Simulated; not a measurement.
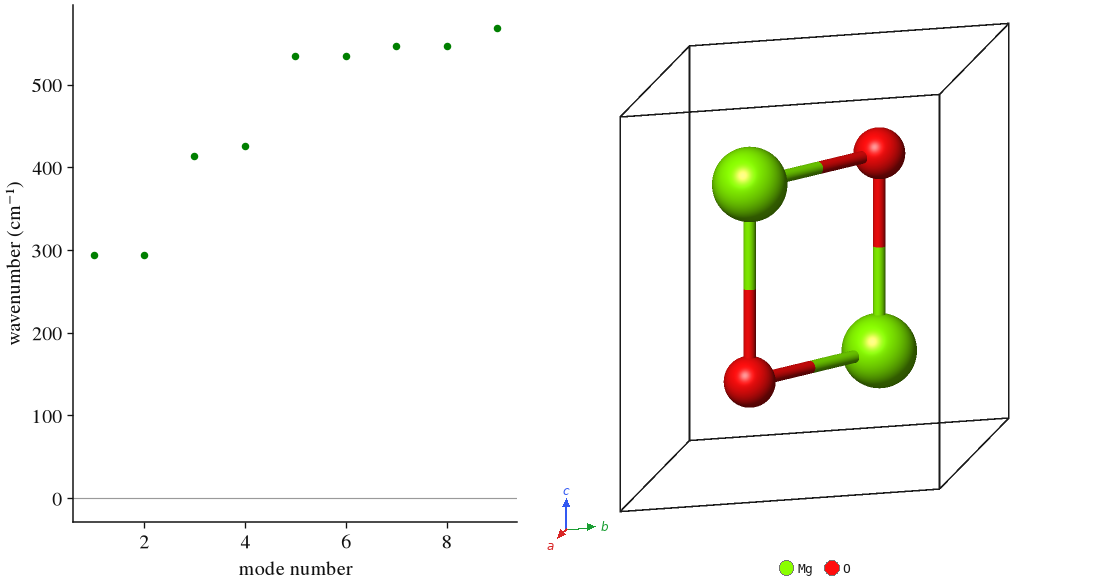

The picture above shows the zone-centre optical phonon frequencies (the three acoustic modes are left out) for MgO, space group P6_3/mmc (No. 194). The conventional cell is drawn beside the plot.

The given structure:
```cif
data_structure
_symmetry_space_group_name_H-M 'P 1'
_symmetry_Int_Tables_number 1
_cell_length_a 3.4353
_cell_length_b 3.4353
_cell_length_c 4.1326
_cell_angle_alpha 90.000
_cell_angle_beta 90.000
_cell_angle_gamma 120.000
_cell_volume 42.24
loop_
_atom_site_label
_atom_site_type_symbol
_atom_site_fract_x
_atom_site_fract_y
_atom_site_fract_z
_atom_site_occupancy
Mg1 Mg 0.66667 0.33333 0.75000 1
Mg2 Mg 0.33333 0.66667 0.25000 1
O1 O 0.66667 0.33333 0.25000 1
O2 O 0.33333 0.66667 0.75000 1
```

Method: harmonic phonon frequencies at the zone centre with atoms at rest in the given cell, without the long-range term of polar modes, the three translations left out, imaginary frequencies are negative; plane waves with PAW datasets, Γ-centred k mesh. Level: PBEsol, no spin polarisation.

- wave cutoff: 420 eV
- k mesh: 12×12×6
- occupations: fixed
- pressure: 7 GPa
- phonon method: linear response

This calculation gives: highest mode 567.9 cm⁻¹ and lowest optical mode 294.3 cm⁻¹.

Now the cell is compressed by 12.7 % in volume, to 9.22 Å³/atom, with shape and atoms relaxed (pressure 35 GPa against 7). Predict the effect.

The highest mode rises from 567.9 to 695.1 cm⁻¹ (+22 %) and the lowest optical mode rises from 294.3 to 307.9 cm⁻¹ (+4.6 %). The shift of the highest mode amounts to a Grüneisen parameter of 1.49.

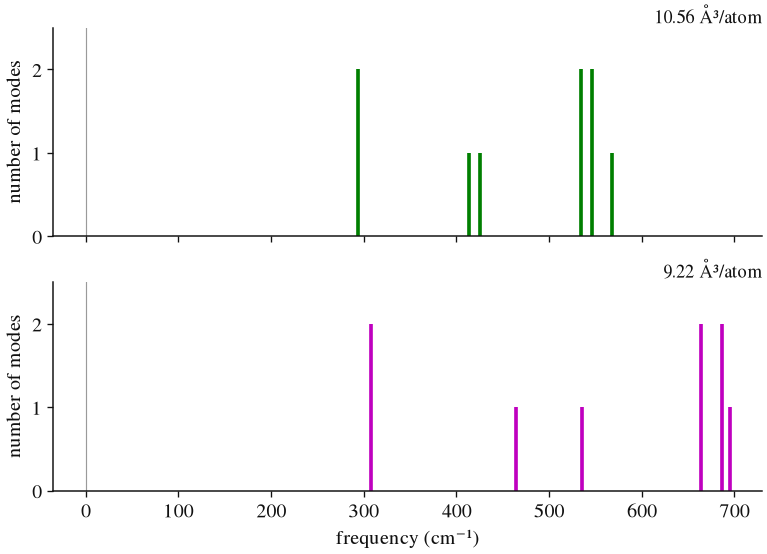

The two results together.

Time and hardware: of two timed runs behind this (PBEsol phonon), the shorter took 3.2 min of wall time and the longer 3.7 min, on one thread of Arm Neoverse V1. Launch command: `dft run input.yaml --threads 1 --pin off --max-ram 3072MiB --backend cpu --events-out ev --progress --plain --runs-dir out`. The hosts were shared with other jobs. The program was a development build.
